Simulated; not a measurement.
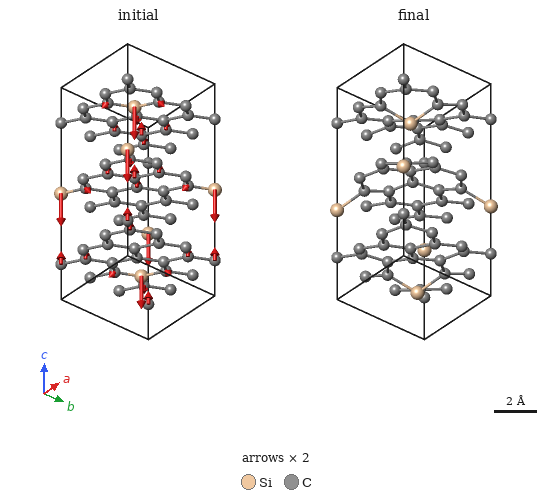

The structure of a defect cell of composition SiC17 (coarse preliminary run) before (left) and after (right) a relaxation, at one scale. The red arrows give the displacements, magnified 2 times.

A ball-and-stick model of the conventional cell (3 times the calculation's cell) (origin shifted), seen from a free direction. Lengths and directions refer to the drawn axes.

Case: Si on a C site (c), charge +0, atoms relaxed at the host's cell.

Method: DFT PBE+D3(BJ), scalar-relativistic, plane waves, PAW. (plane-wave cutoff 420 eV; k-point mesh 1 × 1 × 1; occupations gaussian; smearing width 0.1 eV; no spin polarisation; atoms relaxed in a fixed cell; force threshold 0.025 eV/Å; at most 45 steps)

Describe what moved and what it gained.

Answer. The energy falls by 6.989 eV per cell of the calculation in 11 accepted moves (12 points after the start). Largest force component: 22 eV/Å at the start, 0.016 eV/Å at the end. 1 step only repeated the SCF at the same geometry. The atom that moves furthest is the Si atom (0.84 Å along −c). Largest moves by element: Si 0.84 Å, C 0.34 Å. The lattice vectors keep their values. Some distances before and after: C–Si 3.567 → 2.392 Å, C–Si 1.423 → 1.724 Å, C–C 1.423 → 1.384 Å, C–C 1.423 → 1.436 Å. Bond angles that change, for instance: C–Si–C 120.0° → 105.6°, C–C–C 120.0° → 127.0°, C–C–C 120.0° → 116.2°. The run took 6.7 s on 4 threads of Intel(R) Xeon(R) 6975P-C (Granite Rapids) (shared host), peak memory 0.34 GiB.

Limits of the set-up: the k-point mesh may be coarse for a cell with partly filled bands; the periodic images lie only 5.6 Å apart, so the values are limited by the cell's size.
